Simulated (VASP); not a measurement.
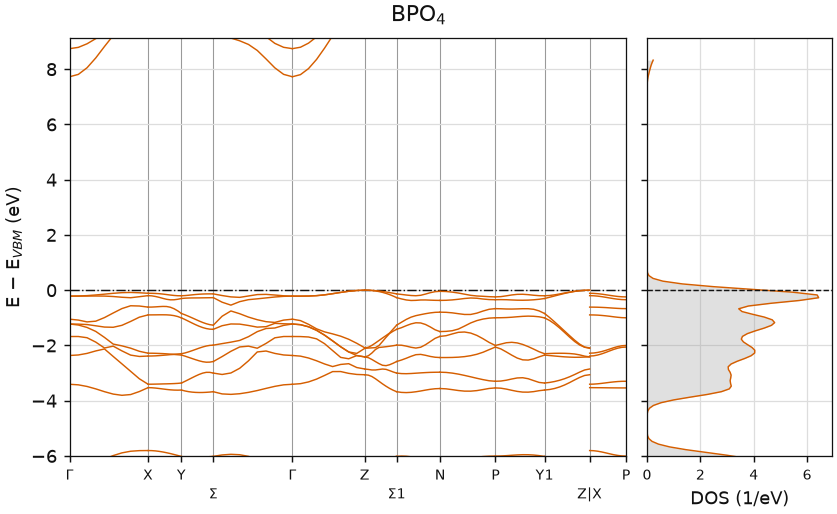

Band structure and density of states. Energies are counted from the top of the valence band. The DOS curve is built from the levels of the k mesh with Gaussians 0.55 eV wide, which also blur the band edges; ripples of that width can come from the mesh.

Question: Which Bravais lattice do the labels of the path belong to?

Answer: A body-centred tetragonal lattice: the path Γ–X–Y–Σ–Γ–Z–Σ1–N–P–Y1–Z|X–P runs through the special points of its Brillouin zone.

The material is BPO₄, space group I-4, 6 atoms in the primitive cell; a = 4.332 Å, c = 6.640 Å (tetragonal axes).

Computed with VASP 6.6.1: revTPSS, VASP PAW PBE potentials, release 64 (P, O, B), no spin polarisation, no spin-orbit coupling, 9×9×9 k mesh, 520 eV cutoff, Fermi-Dirac smearing of 0.05 eV.

Question: Is there a gap? Give its size, its kind and where the band edges lie.

Answer: The material is gapped. The gap along this path is 7.73 eV and indirect, from the valence-band top at Z to the conduction-band bottom at Γ; the smallest direct gap is 7.94 eV, at Γ. At N the top valence band lies only 0.04 eV lower.

Question: How many bands meet at the valence-band top?

Answer: Two bands meet at the valence-band top at Z: it is doubly degenerate (spin aside).

Question: Where is the tallest peak of the filled states in the window?

Answer: Within the window shown, the tallest peak of the filled states lies 0.3 eV under the valence-band top, at about 6.4 states per eV and cell.

The PAW data sets were made with another functional. LDA, GGA and most meta-GGA functionals understate gaps. The cell is at 7 GPa in this functional. In reduced coordinates of the cell that was run, X is (0, 0, 0.5), Y is (−0.213, 0.213, 0.5), Σ is (−0.356, 0.356, 0.356), Z is (0.5, 0.5, −0.5), Σ1 is (0.356, 0.644, −0.356), N is (0, 0.5, 0), P is (0.25, 0.25, 0.25) and Y1 is (0.5, 0.5, −0.213).

Timing: the revTPSS band structure behind this (6 atoms in its input) took 8.3 min (wall time) on one MPI rank of Intel Xeon Platinum 8488C (Sapphire Rapids). Command: `mpirun -np 1 vasp_std > vasp.out`. The host was shared with other jobs.
